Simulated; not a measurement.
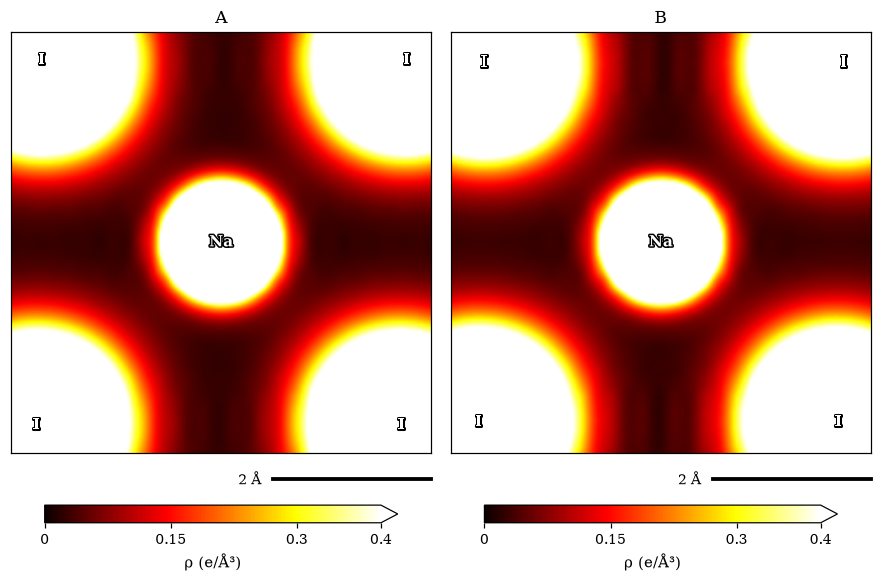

NaI. The valence electron density of two cells that differ in size, on the (101) plane of each (indices in the axes of the calculation cell), at one length scale and on one colour scale: A has 34.4 Å³ an atom and B 32.9.

These are results of DFT PBE, scalar-relativistic, plane waves, PAW, not measurements.

In a PAW calculation such maps are meaningful between the atoms, not at the nuclei.

The larger cell:

```xyz
2
Lattice="0.0000 3.2364 3.2849 3.2364 0.0000 3.2849 3.2364 3.2364 0.0000" Properties=species:S:1:pos:R:3 pbc="T T T"
Na    0.0000    0.0000    0.0000
I     3.2364    3.2364    3.2849
```

The smaller cell: a = 4.543 Å, b = 4.543 Å, c = 4.508 Å, α = 60.25°, β = 60.25°, γ = 59.50°.

Question: What changes from the larger cell to the smaller?

Answer: From the larger cell to the smaller, the shortest Na–I contact goes from 3.24 to 3.19 Å, and the density at its midpoint from 0.13 to 0.14 e/Å³; the pressure goes from 0.2 to 1.0 GPa; the Kohn–Sham gap goes from 3.6 eV to 3.7 eV.

Run times: two timed runs behind this (PBE single point; inputs of 2 atoms) needed 5.1 s of wall time each, on one thread of Arm Neoverse N1. Launch command: `dft run input.yaml --threads 1 --pin off --max-ram 1228MiB --backend cpu --events-out ev --progress --plain --runs-dir out`. The hosts were shared, and the program was a development build.
